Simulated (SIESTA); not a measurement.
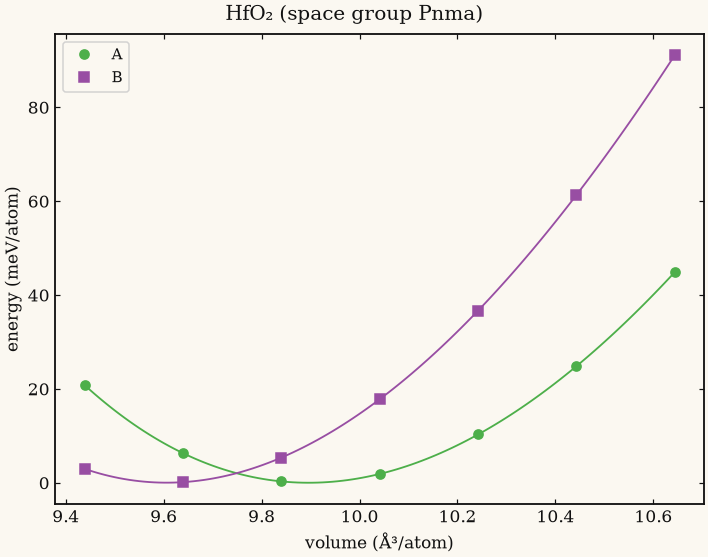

The figure shows the energy against volume, with one curve for each functional, for HfO₂ (space group Pnma). The labels are replaced by letters. In alphabetical order the cases are: LDA; PBEsol.

Method: DFT in numerical atomic orbitals with pseudopotentials, no spin polarisation; energies at scaled volumes of the given cell, shape and fractions fixed, counted from the fit's minimum, third-order Birch-Murnaghan fit (SIESTA 5.4.2). All runs: no spin polarisation.

- k mesh: 4×6×3
- occupations: Fermi–Dirac
- smearing width: 0.05 eV
- potentials: PseudoDojo 0.4 standard, converted to PSML, two zetas on semicore shells

### Which letter stands for which functional?

A: PBEsol; B: LDA.

Limits of the calculation: mulliken charges of long orbitals; short basis over semicore shells; the atomic fractions, and in a volume scan the shape, are frozen while scaling, which makes layered, chain and framework solids too stiff.

Cost: 14 of the runs behind this (SIESTA; inputs of 12 atoms) took 4 to 31 min of wall time each (median 4.5 min), on one thread of Arm Neoverse V2. Of these: LDA single point (6 runs), 4 to 4.6 min each; PBEsol equation of state, 31 min. This isn't a like-for-like benchmark. The hosts were shared with other jobs.
